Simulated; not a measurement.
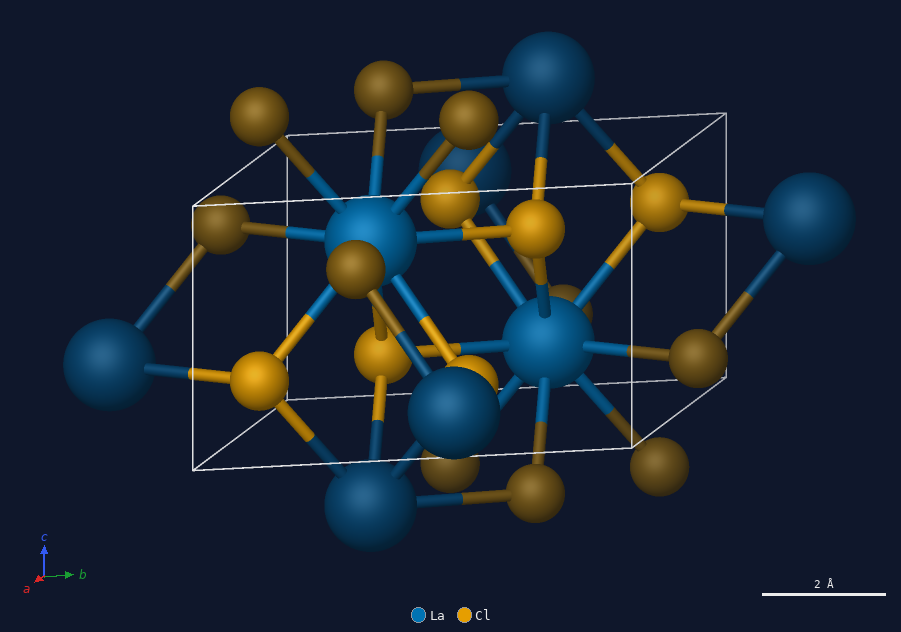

Structure drawing (ball-and-stick), viewed slightly off an axis. The conventional unit cell is outlined; an atom on or near a face, edge or corner is repeated at each equivalent position. Bonds that leave the box are completed with the atoms at their other ends, in fainter colours.

LaCl3, space group P6_3/m (No. 176), a = 7.552 Å, b = 7.552 Å, c = 4.376 Å, α = 90.00°, β = 90.00°, γ = 120.00°. It goes back to a structure listed in the Materials Project. Earlier steps of the study may have refined or changed the cell and positions. The program was used for an electronic-structure calculation on it.

This one geometry was computed with an electronic-structure code (DFT, plane waves, PAW) at six levels of theory: LDA, PBE0, PBE, HSE06, Hartree-Fock and r2SCAN. It was relaxed beforehand with r2SCAN.

> Which level gives the highest pressure at this volume, and what does that say about its equilibrium volume?

Highest: Hartree-Fock (5.4 GPa), which points to the largest equilibrium volume. Lowest, with the smallest volume: LDA (-4.0 GPa). Levels within 0.5 GPa of each other can't be told apart.

> How does the band gap change with the level of theory?

LDA: a gap of 3.61 eV, indirect; PBE: a gap of 3.73 eV, indirect; r2SCAN: a gap of 4.34 eV, indirect; HSE06: a gap of 5.76 eV, indirect; PBE0: a gap of 6.51 eV, indirect; Hartree-Fock: a gap of 13.04 eV, indirect.

> Collect the results in a table.

| level | cutoff (eV) | k-mesh of the run's cell | gap (eV) | pressure (GPa) |
| --- | --- | --- | --- | --- |
| LDA | 420 | 6×6×6 | 3.61 | -4.0 |
| PBE0 | 420 | 3×3×4 | 6.51 | -0.3 |
| PBE | 420 | 6×6×6 | 3.73 | 0.4 |
| HSE06 | 420 | 3×3×4 | 5.76 | -0.3 |
| Hartree-Fock | 420 | 3×3×4 | 13.04 | 5.4 |
| r2SCAN | 500 | 6×6×6 | 4.34 | 0.0 |

Gaps are taken on the k-mesh, the band path or extra points of each run.

Run times: 6 timed runs behind this (inputs of 8 atoms) took 7.1 to 88 s of wall time each (median 24 s), on 2 threads of AMD EPYC 7R13 (Zen 3), plus one NVIDIA H100 GPU for 3 of the runs. Among them: LDA single point, 7.1 s on 2 threads; PBE band structure, 12 s on 2 threads; r2SCAN single point, 15 s on 2 threads; HSE06 single point, 32 s on one NVIDIA H100 GPU, with 2 threads; PBE0 single point, 47 s on one NVIDIA H100 GPU, with 2 threads. This isn't a like-for-like benchmark. The hosts were shared, and the program was a development build.
